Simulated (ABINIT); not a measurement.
**BN: band-structure run (part 4 of 4)**

The same run, continued: BN (Fmm2, 2 atoms in the cell); Kohn-Sham DFT of a periodic cell, BLYP, JTH PAW PBE v2.0, no spin polarisation (ABINIT 10.8.3); cutoff 843.55 eV, 13×13×13 k-mesh, fermi-dirac of 0.05 eV. The structure derives from a Materials Project entry.

Geometry of the input (Å; fractional positions):
```
0.0000  3.4953  2.1661
1.2516  0.0000  2.1661
1.2516  3.4953  0.0000
N  0.6667  0.6667  0.3333
B  0.0000  0.0000  1.0000
```

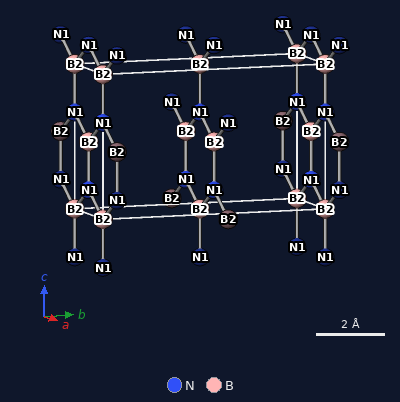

Figure 1. The input geometry (ball-and-stick view of the cell 4 times as large as that of the calculation, set on its symmetry axes, seen slightly off an axis; neighbours outside the cell are drawn fainter; atoms are numbered from 1 in the order of the input). An atom can appear more than once, as a periodic image.

## The program's output, continued
```
--- !ResultsGS
iteration_state: {dtset: 2, }
comment   : Summary of ground state results
lattice_vectors:
- [  0.0000000,   6.6051896,   4.0933192, ]
- [  2.3652419,   0.0000000,   4.0933192, ]
- [  2.3652419,   6.6051896,   0.0000000, ]
lattice_lengths: [   7.77070,    4.72754,    7.01590, ]
lattice_angles: [ 80.290,  36.846,  62.865, ] # degrees, (23, 13, 12)
lattice_volume:   1.2789880E+02
convergence: {deltae:  0.000E+00, res2:  0.000E+00, residm:  9.960E-12, diffor:  0.000E+00, }
etotal    :  -1.29675701E+01
entropy   :   0.00000000E+00
fermie    :   1.63105733E-01
cartesian_stress_tensor: null
pressure_GPa: null
xred      :
- [  6.6665E-01,   6.6665E-01,   3.3335E-01,  N]
- [  4.8650E-05,   4.8650E-05,   9.9995E-01,  B]
cartesian_forces: null
force_length_stats: {min: null, max: null, mean: null, }
...

 Integrated electronic density in atomic spheres:
 ------------------------------------------------
 Atom  Sphere_radius  Integrated_density
    1        1.20497          2.74882451
    2        1.70617          2.22958885

================================================================================

 ----iterations are completed or convergence reached----

 Mean square residual over all n,k,spin=   39.169E-13; max=  99.596E-13
 reduced coordinates (array xred) for    2 atoms
       0.666651339989      0.666651339989      0.333348660011
       0.000048650005      0.000048650005      0.999951349995

 cartesian coordinates (angstrom) at end:
    1      1.25163209915606     3.49531582764514     2.88805525344487
    2      1.25163209915606     3.49531582764514     0.00021076069942
 length scales=  1.000000000000  1.000000000000  1.000000000000 bohr
              =  0.529177210544  0.529177210544  0.529177210544 angstroms
 Eigenvalues (   eV  ) for nkpt=  63  k points:
 kpt#   1, nband= 14, wtk=  1.00000, kpt=  0.0000  0.0000  0.0000 (reduced coord)
 -14.66078   -1.31543    1.61321    1.62012    8.00138   14.70004   14.75900   16.05308
  17.66674   29.02194   29.77119   31.62188   33.42396   34.47462
 kpt#   2, nband= 14, wtk=  1.00000, kpt= -0.0500 -0.0500  0.0000 (reduced coord)
 -14.61234   -1.25419    1.40657    1.52584    8.09180   14.68139   14.97357   15.89880
  17.81128   29.11684   29.56813   30.98985   33.38391   35.26642
 kpt#   3, nband= 14, wtk=  1.00000, kpt= -0.1000 -0.1000  0.0000 (reduced coord)
 -14.46790   -1.07165    0.83023    1.26479    8.34828   14.63103   15.45354   15.59278
  18.21024   28.90874   29.31247   29.87521   33.28537   34.90794
 kpt#   4, nband= 14, wtk=  1.00000, kpt= -0.1500 -0.1500  0.0000 (reduced coord)
 -14.23041   -0.77158   -0.01636    0.88993    8.74284   14.56156   14.76267   16.55488
  18.77402   27.84808   28.77438   29.24318   33.24859   33.36497
 kpt#   5, nband= 14, wtk=  1.00000, kpt= -0.2000 -0.2000  0.0000 (reduced coord)
 -13.90547   -1.02694   -0.36117    0.46178    9.25417   13.88485   14.48763   17.78275
  19.37626   26.63082   27.78624   28.40870   32.92567   33.32191
 kpt#   6, nband= 14, wtk=  1.00000, kpt= -0.2500 -0.2500  0.0000 (reduced coord)
 -13.50283   -2.11083    0.03236    0.14732    9.86762   12.88291   14.42560   19.19606
  19.83989   25.46709   26.93721   27.19481   33.14738   33.45146
 kpt#   7, nband= 14, wtk=  1.00000, kpt= -0.3000 -0.3000  0.0000 (reduced coord)
 -13.03921   -3.19276   -0.35946    0.73303   10.56435   11.82339   14.39712   19.91093
  20.70872   24.46562   26.23698   26.29992   33.34804   33.58630
 kpt#   8, nband= 14, wtk=  1.00000, kpt= -0.3500 -0.3500  0.0000 (reduced coord)
 -12.54402   -4.20279   -0.68661    1.35975   10.78259   11.30445   14.43899   19.39970
  22.21455   23.67273   25.68985   26.05184   33.25605   33.69766
 kpt#   9, nband= 14, wtk=  1.00000, kpt= -0.4000 -0.4000  0.0000 (reduced coord)
 -12.06975   -5.06153   -0.93120    1.96246    9.85875   11.99732   14.62270   18.45185
  23.10452   23.56381   25.29798   26.30896   32.90416   33.77467
 kpt#  10, nband= 14, wtk=  1.00000, kpt= -0.4500 -0.4500  0.0000 (reduced coord)
 -11.70485   -5.66339   -1.08203    2.42945    9.18868   12.48601   15.03511   17.40381
  22.76422   24.54261   25.06249   26.69582   32.50372   33.81777
 kpt#  11, nband= 14, wtk=  1.00000, kpt= -0.5000 -0.5000  0.0000 (reduced coord)
 -11.56311   -5.88506   -1.13294    2.61211    8.93660   12.65335   15.41649   16.79102
  22.65101   24.90857   24.98394   26.87506   32.32399   33.83141
 kpt#  12, nband= 14, wtk=  1.00000, kpt= -0.5833 -0.5000 -0.0833 (reduced coord)
 -11.55642   -5.87323   -1.13556    2.54289    8.75787   12.73495   15.66955   16.85781
  22.81565   24.80707   25.21372   26.85768   32.32020   33.56787
 kpt#  13, nband= 14, wtk=  1.00000, kpt= -0.6667 -0.5000 -0.1667 (reduced coord)
 -11.53806   -5.84058   -1.14272    2.35921    8.32890   12.90694   16.28311   17.15570
  23.23019   24.74310   25.65943   26.83210   32.29838   32.88558
 kpt#  14, nband= 14, wtk=  1.00000, kpt= -0.7500 -0.5000 -0.2500 (reduced coord)
 -11.51275   -5.79516   -1.15248    2.11993    7.83555   13.05898   16.83478   17.98197
  23.64336   24.71016   26.31669   26.88828   31.88699   32.40130
 kpt#  15, nband= 14, wtk=  1.00000, kpt= -0.8333 -0.5000 -0.3333 (reduced coord)
 -11.48717   -5.74872   -1.16220    1.89219    7.41031   13.14622   17.23039   19.24079
  23.68484   24.69214   27.08497   27.17449   31.16462   32.42454
 kpt#  16, nband= 14, wtk=  1.00000, kpt= -0.9167 -0.5000 -0.4167 (reduced coord)
 -11.46827   -5.71402   -1.16935    1.73182    7.12915   13.18083   17.52134   20.61434
  23.17429   24.68271   27.20084   28.14949   30.95151   31.93976
 kpt#  17, nband= 14, wtk=  1.00000, kpt= -1.0000 -0.5000 -0.5000 (reduced coord)
 -11.46131   -5.70118   -1.17197    1.67439    7.03135   13.18866   17.63270   21.58258
  22.50039   24.67973   27.18456   28.76097   31.01897   31.12664
 kpt#  18, nband= 14, wtk=  1.00000, kpt= -0.9500 -0.4500 -0.5000 (reduced coord)
 -11.59663   -5.48640   -1.12084    1.42238    7.35974   13.21274   17.57131   21.39633
  22.59772   24.32982   27.06292   28.83806   31.13097   31.19643
 kpt#  19, nband= 14, wtk=  1.00000, kpt= -0.9000 -0.4000 -0.5000 (reduced coord)
 -11.94675   -4.90103   -0.96940    0.81411    8.18594   13.28450   17.41116   20.88114
  22.89118   23.38466   26.73499   29.06902   31.38273   31.41228
 kpt#  20, nband= 14, wtk=  1.00000, kpt= -0.8500 -0.3500 -0.5000 (reduced coord)
 -12.40453   -4.06171   -0.72379    0.07577    9.24740   13.40228   17.21628   20.13444
  22.06633   23.38653   26.27908   29.45273   31.56259   31.78268
 kpt#  21, nband= 14, wtk=  1.00000, kpt= -0.8000 -0.3000 -0.5000 (reduced coord)
 -12.88465   -3.07122   -0.65980   -0.39514   10.34373   13.56272   17.07607   19.25521
  20.58192   24.09645   25.76420   29.98695   31.46579   32.30949
 kpt#  22, nband= 14, wtk=  1.00000, kpt= -0.7500 -0.2500 -0.5000 (reduced coord)
 -13.33549   -2.00866   -1.32876   -0.00137   11.31132   13.75971   17.09056   18.32294
  19.08220   25.04026   25.23168   30.66742   31.05285   32.99046
 kpt#  23, nband= 14, wtk=  1.00000, kpt= -0.7000 -0.2000 -0.5000 (reduced coord)
 -13.72775   -1.89942   -0.94480    0.43043   12.01893   13.98283   17.33254   17.40142
  17.67584   24.70344   26.23912   30.44141   31.48570   33.82145
 kpt#  24, nband= 14, wtk=  1.00000, kpt= -0.6500 -0.1500 -0.5000 (reduced coord)
 -14.04463   -2.35482    0.04413    0.86122   12.42914   14.21568   16.45101   16.55016
  17.77274   24.20104   27.70357   29.79878   32.42351   34.79555
 kpt#  25, nband= 14, wtk=  1.00000, kpt= -0.6000 -0.1000 -0.5000 (reduced coord)
 -14.27639   -2.68534    0.86749    1.23871   12.61646   14.43621   15.48963   15.83378
  18.26488   23.76500   29.26509   29.40617   33.43466   35.90052
 kpt#  26, nband= 14, wtk=  1.00000, kpt= -0.5500 -0.0500 -0.5000 (reduced coord)
 -14.41738   -2.88553    1.42319    1.50182   12.68417   14.62201   14.87015   15.32121
  18.63852   23.45921   28.92308   31.19243   34.37915   36.01391
 kpt#  27, nband= 14, wtk=  1.00000, kpt= -0.5000  0.0000 -0.5000 (reduced coord)
 -14.46468   -2.95255    1.59690    1.62093   12.69956   14.65534   14.72304   15.10513
  18.77652   23.34807   28.80654   32.25125   34.83631   35.41038
 kpt#  28, nband= 14, wtk=  1.00000, kpt= -0.4167  0.0000 -0.4167 (reduced coord)
 -14.47839   -2.86064    1.59845    1.62042   12.25684   14.66217   14.72387   15.26870
  18.60487   23.89799   28.81243   32.38666   34.35864   35.46376
 kpt#  29, nband= 14, wtk=  1.00000, kpt= -0.3333  0.0000 -0.3333 (reduced coord)
 -14.51538   -2.59989    1.60268    1.61899   11.25030   14.68089   14.72054   15.55113
  18.28180   25.22812   28.84025   32.74241   33.50066   35.61304
 kpt#  30, nband= 14, wtk=  1.00000, kpt= -0.2500  0.0000 -0.2500 (reduced coord)
 -14.56493   -2.21694    1.60850    1.61710   10.08618   14.70668   14.71402   15.78064
  18.00401   26.83514   28.90934   32.71302   33.13426   35.71348
 kpt#  31, nband= 14, wtk=  1.00000, kpt= -0.1667  0.0000 -0.1667 (reduced coord)
 -14.61338   -1.79398    1.61427    1.61513    9.02629   14.70709   14.73271   15.93548
  17.81281   28.27502   29.04983   32.11526   33.31888   35.02934
 kpt#  32, nband= 14, wtk=  1.00000, kpt= -0.0833  0.0000 -0.0833 (reduced coord)
 -14.64818   -1.45036    1.61373    1.61855    8.27558   14.70194   14.75193   16.02414
  17.70272   28.93492   29.48399   31.74634   33.38018   34.61418
 kpt#  33, nband= 14, wtk=  1.00000, kpt=  0.0000  0.0000  0.0000 (reduced coord)
 -14.66078   -1.31543    1.61321    1.62012    8.00138   14.70004   14.75900   16.05308
  17.66674   29.02194   29.77119   31.62188   33.42396   34.47462
 kpt#  34, nband= 14, wtk=  1.00000, kpt=  0.0000 -0.0305 -0.0305 (reduced coord)
 -14.60694   -1.24769    1.39558    1.50762    8.10141   14.73823   14.93035   15.85277
  17.84716   29.06556   29.20027   31.27603   32.45913   35.98519
 kpt#  35, nband= 14, wtk=  1.00000, kpt=  0.0000 -0.0609 -0.0609 (reduced coord)
 -14.44650   -1.04603    0.78762    1.20162    8.38531   14.72800   15.27763   15.53741
  18.36407   27.41745   29.70553   30.10589   32.41931   37.42792
 kpt#  36, nband= 14, wtk=  1.00000, kpt=  0.0000 -0.0914 -0.0914 (reduced coord)
 -14.18302   -0.71541   -0.06510    0.72541    8.82717   14.39917   14.81526   16.31657
  19.20250   25.43282   29.10556   30.44094   32.64570   38.16977
 kpt#  37, nband= 14, wtk=  1.00000, kpt=  0.0000 -0.1218 -0.1218 (reduced coord)
 -13.82317   -1.03264   -0.26523    0.12264    9.41396   13.31640   15.05635   17.05795
  20.36634   23.43792   28.30734   31.22230   32.90901   39.08363
 kpt#  38, nband= 14, wtk=  1.00000, kpt=  0.0000 -0.1523 -0.1523 (reduced coord)
 -13.37819   -2.01894   -0.55850    0.28868   10.14199   12.13253   15.47002   17.67911
  21.55889   21.77611   27.59631   31.76858   33.10928   38.63059
 kpt#  39, nband= 14, wtk=  1.00000, kpt=  0.0000 -0.1828 -0.1828 (reduced coord)
 -12.86651   -2.95314   -1.27284    0.92034   10.94017   11.00845   16.05054   18.20921
  19.85102   23.25639   26.88696   31.80003   33.11538   37.83667
 kpt#  40, nband= 14, wtk=  1.00000, kpt=  0.0000 -0.2132 -0.2132 (reduced coord)
 -12.31823   -3.77441   -1.98249    1.58677    9.82031   12.00641   16.77533   18.35109
  18.70473   24.56478   26.14078   31.29402   32.82018   36.57095
 kpt#  41, nband= 14, wtk=  1.00000, kpt=  0.0000 -0.2437 -0.2437 (reduced coord)
 -11.78158   -4.41925   -2.65732    2.21741    8.85066   13.11993   17.09656   17.60240
  19.22403   25.32801   25.36447   30.62420   32.24241   35.37572
 kpt#  42, nband= 14, wtk=  1.00000, kpt=  0.0000 -0.2741 -0.2741 (reduced coord)
 -11.32675   -4.81578   -3.27164    2.70539    8.11281   14.31381   16.13549   18.45960
  19.83258   24.59244   25.10763   30.34574   31.50479   34.17721
 kpt#  43, nband= 14, wtk=  1.00000, kpt=  0.0000 -0.3046 -0.3046 (reduced coord)
 -11.03072   -4.91058   -3.79030    2.93295    7.66735   15.50462   15.52923   19.25975
  20.55851   23.86804   24.09911   30.47129   30.73211   33.04050
 kpt#  44, nband= 14, wtk=  1.00000, kpt=  0.0000 -0.3351 -0.3351 (reduced coord)
 -10.92986   -4.81374   -4.06998    2.86697    7.47436   15.33583   16.47432   19.95405
  21.16464   23.23432   23.28511   30.01137   30.54210   32.11048
 kpt#  45, nband= 14, wtk=  1.00000, kpt=  0.0000 -0.3655 -0.3655 (reduced coord)
 -10.98700   -4.96242   -3.73145    2.60684    7.38860   15.56072   16.72299   20.32877
  21.60776   22.73296   23.69150   29.40006   30.15512   31.70533
 kpt#  46, nband= 14, wtk=  1.00000, kpt= -0.0455 -0.3958 -0.3504 (reduced coord)
 -11.01294   -4.87534   -3.79702    2.59616    7.57536   15.52025   16.74275   19.51396
  21.78725   22.87908   23.45616   29.86664   30.32783   31.77927
 kpt#  47, nband= 14, wtk=  1.00000, kpt= -0.0909 -0.4261 -0.3352 (reduced coord)
 -11.14987   -5.02916   -3.31398    2.36994    7.88784   15.86466   16.39199   18.30904
  22.18928   22.93906   23.67800   30.23234   30.60616   31.96509
 kpt#  48, nband= 14, wtk=  1.00000, kpt= -0.1364 -0.4564 -0.3200 (reduced coord)
 -11.32294   -5.25659   -2.57740    2.08663    8.13337   15.47427   16.57930   17.56468
  22.50245   23.04990   24.10011   30.00994   31.22890   32.37077
 kpt#  49, nband= 14, wtk=  1.00000, kpt= -0.1818 -0.4866 -0.3048 (reduced coord)
 -11.47809   -5.44373   -1.84305    1.84088    8.26517   14.34072   17.23292   17.47622
  22.80437   23.41609   24.39973   29.79266   30.99783   33.03066
 kpt#  50, nband= 14, wtk=  1.00000, kpt= -0.2273 -0.5169 -0.2896 (reduced coord)
 -11.58314   -5.56220   -1.29595    1.67916    8.32188   13.47506   17.06997   18.23606
  23.06405   24.28318   24.49226   29.63146   29.70608   33.63973
 kpt#  51, nband= 14, wtk=  1.00000, kpt= -0.2727 -0.5472 -0.2745 (reduced coord)
 -11.62169   -5.60378   -1.09142    1.62259    8.35018   13.12545   17.01419   18.60839
  23.17159   24.46350   25.78613   28.09978   29.50217   32.07429
 kpt#  52, nband= 14, wtk=  1.00000, kpt= -0.3182 -0.5775 -0.2593 (reduced coord)
 -11.58869   -5.56634   -1.29822    1.67815    8.37374   13.37403   17.05546   18.56456
  23.03862   24.37420   26.68213   27.84793   29.08174   30.36553
 kpt#  53, nband= 14, wtk=  1.00000, kpt= -0.3636 -0.6078 -0.2441 (reduced coord)
 -11.48906   -5.45173   -1.85277    1.84213    8.38923   14.12675   17.19365   18.19227
  22.69638   24.10198   25.73699   27.67719   30.02607   30.21554
 kpt#  54, nband= 14, wtk=  1.00000, kpt= -0.4091 -0.6380 -0.2289 (reduced coord)
 -11.33918   -5.26797   -2.60122    2.09910    8.37146   15.12700   17.44348   17.64498
  22.16886   23.56450   25.28671   26.34913   30.15333   32.68674
 kpt#  55, nband= 14, wtk=  1.00000, kpt= -0.4545 -0.6683 -0.2138 (reduced coord)
 -11.17141   -5.04342   -3.35670    2.41543    8.29114   15.94904   17.14198   17.81981
  21.49341   23.00188   25.26386   25.44591   30.36916   32.76643
 kpt#  56, nband= 14, wtk=  1.00000, kpt= -0.5000 -0.6986 -0.1986 (reduced coord)
 -11.04060   -4.89905   -3.85368    2.72595    8.15783   16.18165   16.88595   18.00226
  21.19782   22.51817   25.08330   25.55605   30.52855   32.85986
 kpt#  57, nband= 14, wtk=  1.00000, kpt= -0.5000 -0.6702 -0.1702 (reduced coord)
 -10.95999   -4.84488   -4.13018    3.09812    8.05718   15.92271   16.81753   17.58532
  21.19105   21.85220   25.21903   26.42758   30.62149   33.61766
 kpt#  58, nband= 14, wtk=  1.00000, kpt= -0.5000 -0.6418 -0.1418 (reduced coord)
 -11.01803   -5.01687   -3.84883    3.19112    8.21273   15.55623   16.96855   17.02514
  19.98674   22.42292   25.65221   27.38288   30.59978   34.71364
 kpt#  59, nband= 14, wtk=  1.00000, kpt= -0.5000 -0.6135 -0.1135 (reduced coord)
 -11.15362   -5.30200   -3.21322    3.09427    8.47435   15.03531   16.36416   17.61021
  18.77844   23.10391   26.26499   28.20477   30.56802   36.05389
 kpt#  60, nband= 14, wtk=  1.00000, kpt= -0.5000 -0.5851 -0.0851 (reduced coord)
 -11.30883   -5.55090   -2.48164    2.92444    8.70254   14.30771   15.90843   17.84461
  18.60862   23.73701   26.80576   28.48164   30.73526   34.80391
 kpt#  61, nband= 14, wtk=  1.00000, kpt= -0.5000 -0.5567 -0.0567 (reduced coord)
 -11.44315   -5.73517   -1.80234    2.76217    8.84638   13.50520   15.62291   17.23367
  19.97375   24.29616   27.02016   27.70267   31.27130   33.93508
 kpt#  62, nband= 14, wtk=  1.00000, kpt= -0.5000 -0.5284 -0.0284 (reduced coord)
 -11.53215   -5.84743   -1.31295    2.65113    8.91656   12.88550   15.46666   16.89782
  21.55929   24.72984   26.12936   26.95245   31.97721   33.80826
 kpt#  63, nband= 14, wtk=  1.00000, kpt= -0.5000 -0.5000  0.0000 (reduced coord)
 -11.56311   -5.88506   -1.13294    2.61211    8.93660   12.65335   15.41649   16.79102
  22.65101   24.90857   24.98394   26.87506   32.32399   33.83141

== END DATASET(S) ==============================================================
================================================================================

 -outvars: echo values of variables after computation  --------
            acell      1.0000000000E+00  1.0000000000E+00  1.0000000000E+00 Bohr
           etotal1    -1.2967570054E+01
            fcart1     7.3442718708E-21 -4.4719498388E-21 -2.2128408560E-04
                      -7.3442718708E-21  4.4719498388E-21  2.2128408560E-04
            rprim      0.0000000000E+00  6.6051896378E+00  4.0933192046E+00
                       2.3652418778E+00  0.0000000000E+00  4.0933192046E+00
                       2.3652418778E+00  6.6051896378E+00  0.0000000000E+00
           strten1    -2.0050803003E-04 -1.0285393620E-04 -2.0262075561E-04
                       0.0000000000E+00  0.0000000000E+00  0.0000000000E+00
           xangst      1.2516320992E+00  3.4953158276E+00  2.8880552534E+00
                       1.2516320992E+00  3.4953158276E+00  2.1076069942E-04
             xred      6.6665133999E-01  6.6665133999E-01  3.3334866001E-01
                       4.8650005056E-05  4.8650005056E-05  9.9995134999E-01
 Calculation completed.
```

## Key numbers

| quantity | value |
| --- | --- |
| outcome | converged |
| space group (tolerance 0.01 Å) | Fmm2 (42) |
| electrons treated | 8 |
| free energy | −352.8656 eV |
| Fermi energy | 4.438 eV |
| gap on the k-point mesh | 3.96 eV |
| gap on the band path | 3.84 eV |
| pressure | 4.96 GPa |
| largest force (length of the vector) | 0.011 eV/Å |
| wall time | 2.8 min |
| peak memory | 0.21 GiB |

Hardware used: one thread of Arm Neoverse V1. The host was shared with other jobs.
